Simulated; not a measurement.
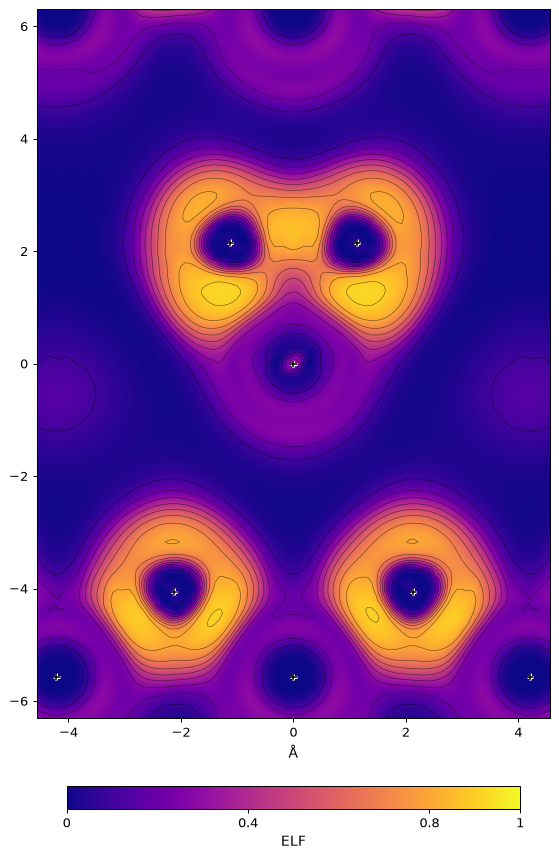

The electron localisation function on a plane through atoms (crosses mark nuclei in the plane).

Theory: DFT PBE, scalar-relativistic, plane waves, PAW.

Candidates:
A. Zn₁₇O₁₈ (cell charge −1, with a compensating background) (cell with a defect), a = 7.76 Å, b = 7.76 Å, c = 7.76 Å, α = 78.63°, β = 78.63°, γ = 78.63°. Spin-polarised.
B. Al₂₅Tl (cell with a defect), a = 8.57 Å, b = 8.57 Å, c = 8.57 Å, α = 60.00°, β = 60.00°, γ = 60.00°. 
C. In₆GaP₈ (cell with a defect), a = 8.43 Å, b = 8.43 Å, c = 8.43 Å, α = 60.00°, β = 60.00°, γ = 60.00°. Computed without spin polarisation.

**Which candidate gave the map?**

Candidate C: In₆GaP₈ on the (011̄) plane of the calculation cell, which holds Ga, In and P. P–P (2.26 Å): the ELF peaks at about 0.85 between the atoms. Ga–P (2.43 Å): the ELF peaks at about 0.85 in the valence shell of P, 0.9 Å from its nucleus, and is about 0.65 at the midpoint.

Timing: 3 timed runs behind this (PBE relaxation; inputs of 15 to 35 atoms) needed 34 to 83 s of wall time each, on 4 threads of Intel Xeon 6975P-C (Granite Rapids) or Intel Xeon Platinum 8375C (Ice Lake). The hosts were shared with other jobs. The program was a development build.
